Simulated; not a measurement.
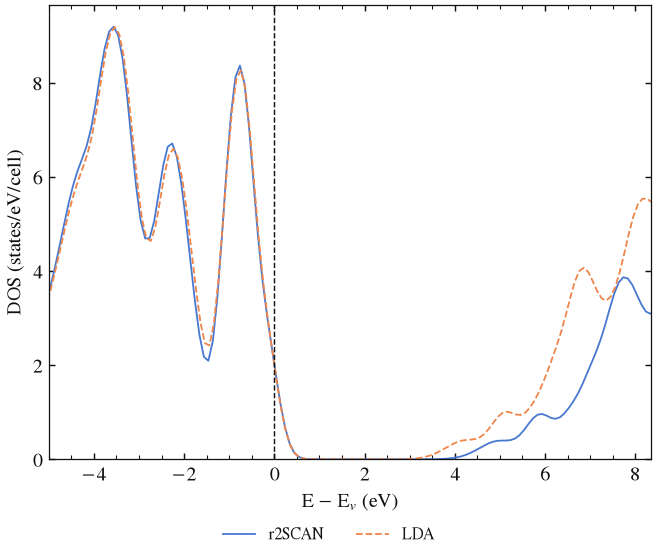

Total densities of states of Al₂O₃, space group Pnnm (No. 58), 10 atoms in the cell (a = 4.61 Å, b = 9.56 Å, c = 3.12 Å, α = 90.00°, β = 90.00°, γ = 90.00°), by two methods on the same cell. The DOS curves are built from the levels of the k mesh with Gaussians 0.55 eV wide, which also blur the band edges; ripples of that width can come from the mesh. Each is counted from its own valence-band top.

Q: How do the methods compare?

A: r2SCAN gives a gap of 4.12 eV and LDA gives a gap of 3.36 eV.

Settings. r2SCAN: built-in PAW, no spin polarisation, no spin-orbit coupling, 6×3×9 k mesh, 500 eV cutoff, Fermi-Dirac smearing of 0.05 eV. LDA: built-in PAW, no spin polarisation, no spin-orbit coupling, 6×3×9 k mesh, 420 eV cutoff, Fermi-Dirac smearing of 0.05 eV.

Gaps are the smallest over all k points computed. The cell is at −4 GPa in r2SCAN and −7 GPa in LDA. The PAW data sets were made with another functional. LDA, GGA and most meta-GGA functionals understate gaps. The usual form of Al2O3 is corundum.

Wall-clock times with 10 atoms in the input: LDA band structure, 12 s on 4 threads of Arm Neoverse V2; r2SCAN band structure, 22 s on 4 threads of Arm Neoverse V1. The times give a sense of scale, and aren't a controlled comparison. The hosts were shared with other jobs. The program was a development build.
